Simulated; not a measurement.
Input file:

```
crystal:
  lattice:
    - [-3.9280462247, -3.9280462247, 0.0]
    - [-1.9640231123, -1.9640231123, 6.2606302531]
    - [-7.8560924493, 3.9280462247, 0.0]
  atoms:
    - { symbol: Gd, position: [0.3030052879, 0.7273227576, 0.6666666667], spin: 7.0 }
    - { symbol: La, position: [0.9696719545, 0.7273227576, 0.3333333333] }
    - { symbol: La, position: [0.6363386212, 0.7273227576, 0.0] }
    - { symbol: La, position: [0.0303280455, 0.2726772424, 0.6666666667] }
    - { symbol: La, position: [0.6969947121, 0.2726772424, 0.3333333333] }
    - { symbol: La, position: [0.3636613788, 0.2726772424, 1.0] }
    - { symbol: Ni, position: [0.6666666667, 0.0, 0.6666666667], spin: 1.76 }
    - { symbol: Ni, position: [0.3333333333, 0.0, 0.3333333333], spin: 1.76 }
    - { symbol: Ni, position: [0.0, 0.0, 0.0], spin: 1.76 }
    - { symbol: O, position: [1.0, 0.0, 0.5] }
    - { symbol: O, position: [0.6666666667, 0.0, 0.1666666667] }
    - { symbol: O, position: [0.3333333333, 0.0, 0.8333333333] }
    - { symbol: O, position: [0.8333333333, 0.0, 0.8333333333] }
    - { symbol: O, position: [0.5, 0.0, 0.5] }
    - { symbol: O, position: [0.1666666667, 0.0, 0.1666666667] }
    - { symbol: O, position: [0.4876414247, 0.3580504839, 0.6666666667] }
    - { symbol: O, position: [0.1543080914, 0.3580504839, 0.3333333333] }
    - { symbol: O, position: [0.8209747581, 0.3580504839, 0.0] }
    - { symbol: O, position: [0.8456919086, 0.6419495161, 0.6666666667] }
    - { symbol: O, position: [0.5123585753, 0.6419495161, 0.3333333333] }
    - { symbol: O, position: [0.1790252419, 0.6419495161, 1.0] }
basis:
  ecutwfc: 420
  xc_grid: 2
kpoints:
  mp_grid: { grid: [5, 5, 5], shift: [0.0, 0.0, 0.0] }
hamiltonian:
  xc: pbe
  hubbard:
    sites:
      - { species: Gd, l: f, u_eff: 6.0 }
      - { species: Ni, l: d, u_eff: 3.0 }
scf:
  occupations: { method: gaussian, width: 0.05 }
  lower_state_search: "off"
output:
  forces: true
  stress: false
  eigenvalues: true
  populations: true
  hubbard: { sites: [{ species: Gd, l: f }] }
  write_density: true
  write_potential: true
  elf: true
  volumetric_format: npy
magnetization:
  spin_polarized: true
relax:
  adjacent_minimum: "off"
  f_tol: 0.03
  max_steps: 40
```

Command:

```sh
dft run input.yaml --threads 8 --pin off --max-ram 14336MiB --backend cpu --events-out ev --progress --plain --runs-dir out
```

The fields are those of the run's last geometry, not of the input's.

Hubbard U of 6 eV on Gd f and 3 eV on Ni d only; spin-polarised.

Method: DFT PBE+U, scalar-relativistic, plane waves, PAW.

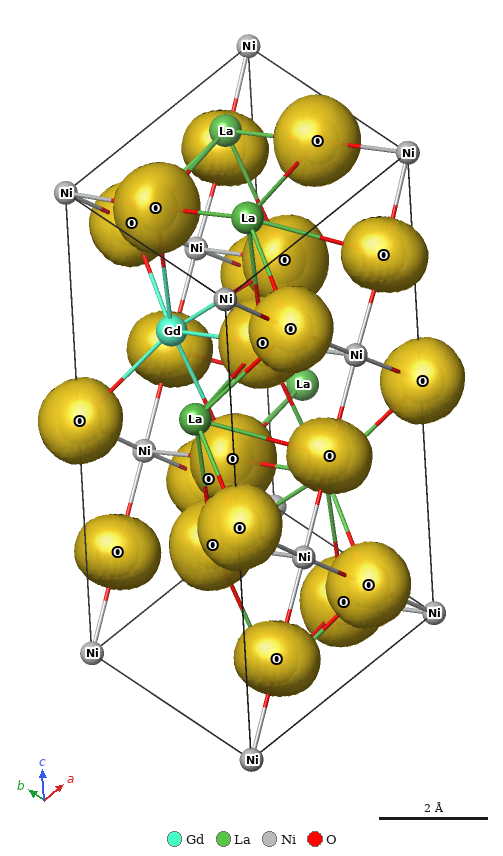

La5GdNi3O12 (cell with a defect). Isosurface of the electron localisation function at 0.75 (yellow), seen slightly off an axis. Only the valence region is drawn (cores and ρ < 0.01 e/Å³ removed). Sticks mark near contacts.

Core electrons are frozen (PAW), and the valence fields are smoothed inside the atomic spheres.

### What do the ELF domains correspond to?

The ELF exceeds this value in twelve regions wrapped around O (the valence shell of each), counted in one cell of 21 atoms. Regions shared between cells count once. Profiles from the grid: Ni–O (1.96 Å): the ELF peaks at about 0.80 in the valence shell of O, 0.6 Å from its nucleus, and is about 0.15 at the midpoint (no shared electron pair shows on this line). Gd–O (2.28 Å): the ELF peaks at about 0.80 in the valence shell of O, 0.6 Å from its nucleus, and drops to about 0.15 between the two atoms (no localised pair shows between them).

Run time: the PBE+U relaxation behind this (21 atoms in its input) took 8 min (wall time) on 8 threads of Arm Neoverse V2, with a peak memory of 3.2 GiB. The host was shared, so the time is rough. The program was a development build.
